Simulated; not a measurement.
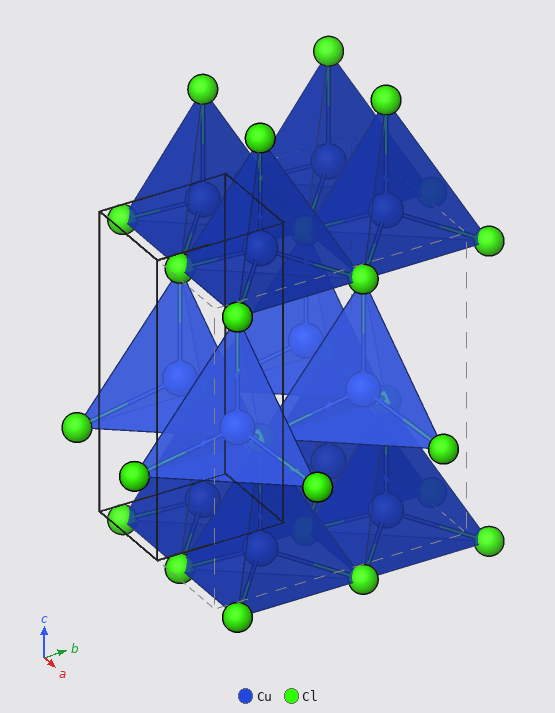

The image is a polyhedral drawing of a crystal, viewed slightly off an axis. The drawing covers 2×2×1 cells, and the solid lines enclose one conventional unit cell. Some atoms of the next cells are drawn as well. Cell: a = 3.764 Å, b = 3.764 Å, c = 6.267 Å, α = 90.00°, β = 90.00°, γ = 120.00°.

- It has the composition CuCl.
- The lattice is primitive hexagonal and the space group P6_3mc (No. 186).
- In terms of structure types, this is wurtzite.
- Cell content 2 Cu, 2 Cl; Z = 2.
- The polyhedra are CuCl4 tetrahedra; they share corners.
- Cu is linked to four Cl in a tetrahedral arrangement at about 2.3 Å. Cl bonds to four Cu in a tetrahedral arrangement at about 2.3 Å.
- The bonds build a three-dimensional framework.

The starting point was a structure as deposited in the Crystallography Open Database. Earlier steps of the study may have refined or changed the cell and positions. It was set up as input for a calculation with the program.

The run behind this (4 atoms in its input) was stopped at its time limit after 16 min of wall time on 2 threads (processor not recorded). Launch command: `dft run input.yaml --threads 2 --pin off --max-ram 2211MiB --backend cpu --events-out ev --progress --plain --runs-dir out`. The program was a development build.
